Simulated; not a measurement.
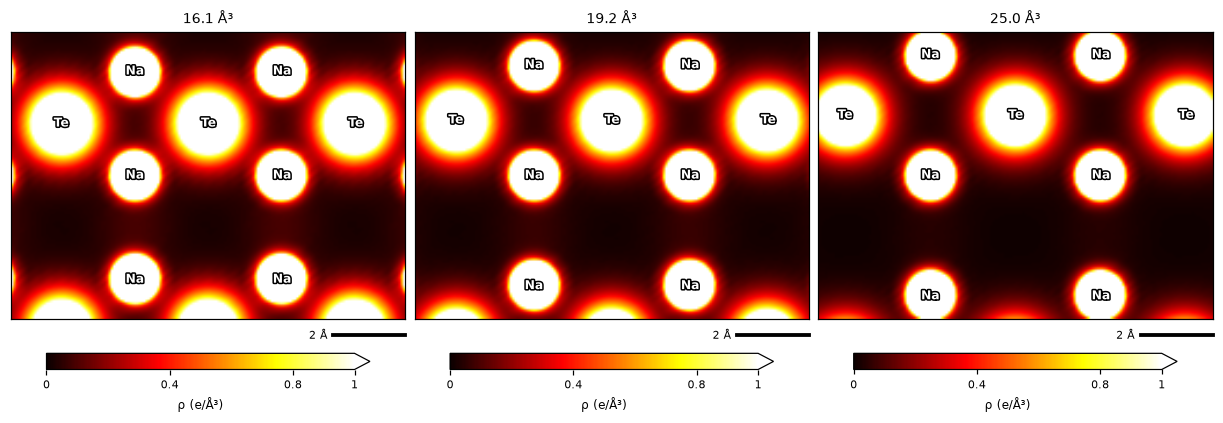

Na₂Te. The valence charge density (pseudo) of cells scaled evenly to different volumes (given per atom above each panel), on the (011̄) plane of each (indices in the axes of the cell below), at one length scale and on one colour scale.

All numbers below come from an electronic-structure code, DFT PBEsol, scalar-relativistic, plane waves, PAW.

Core electrons are frozen (PAW), and the valence fields are smoothed inside the atomic spheres.

The largest cell:

```cif
data_structure
_symmetry_space_group_name_H-M 'P 1'
_symmetry_Int_Tables_number 1
_cell_length_a 5.1234
_cell_length_b 5.1234
_cell_length_c 5.1234
_cell_angle_alpha 60.000
_cell_angle_beta 60.000
_cell_angle_gamma 60.000
_cell_volume 95.09
loop_
_atom_site_label
_atom_site_type_symbol
_atom_site_fract_x
_atom_site_fract_y
_atom_site_fract_z
_atom_site_occupancy
Na1 Na 0.25000 0.25000 0.25000 1
Na2 Na 0.75000 0.75000 0.75000 1
Te1 Te 0.00000 0.00000 0.00000 1
```

| volume (Å³/atom) | Na–Te contact in the plane (Å) | ρ at its midpoint (e/Å³) | pressure (GPa) | gap on the mesh (eV) | 
| --- | --- | --- | --- | --- |
| 16.08 | 2.502 | 0.382 | 60.0 | 2.03 | 
| 19.21 | 2.655 | 0.304 | 30.1 | 2.42 | 
| 22.40 | 2.794 | ? | ? | ? | 
| 25.03 | 2.900 | 0.215 | 8.0 | 2.72 | 
| 31.70 | 3.137 | 0.156 | 0.0 | 2.02 | 

**Estimate the missing row, and compare with the calculation.**

Over the known rows ln ρ falls by 1.41 per Å of Na–Te distance (a least-squares line), which gives 0.251 e/Å³ at 2.794 Å; the calculation gives 0.251 e/Å³. For the pressure, a straight line in volume between the neighbouring rows gives 18.0 GPa; the calculation gives 14.9, lower because pressure rises ever faster on compression. For the gap on the mesh, a straight line in volume between the neighbouring rows gives 2.58 eV; the calculation gives 2.66.

Run times: 5 timed runs behind this (inputs of 3 atoms) needed 10 to 15 s of wall time each (median 12 s), on one thread of Arm Neoverse V1 or Intel Xeon Platinum 8259CL (Skylake/Cascade Lake). For example: PBEsol cell relaxation, 10 s. Launch command: `dft run input.yaml --threads 1 --pin off --max-ram 2560MiB --backend cpu --events-out ev --progress --plain --runs-dir out`. The hosts were shared, and the program was a development build.
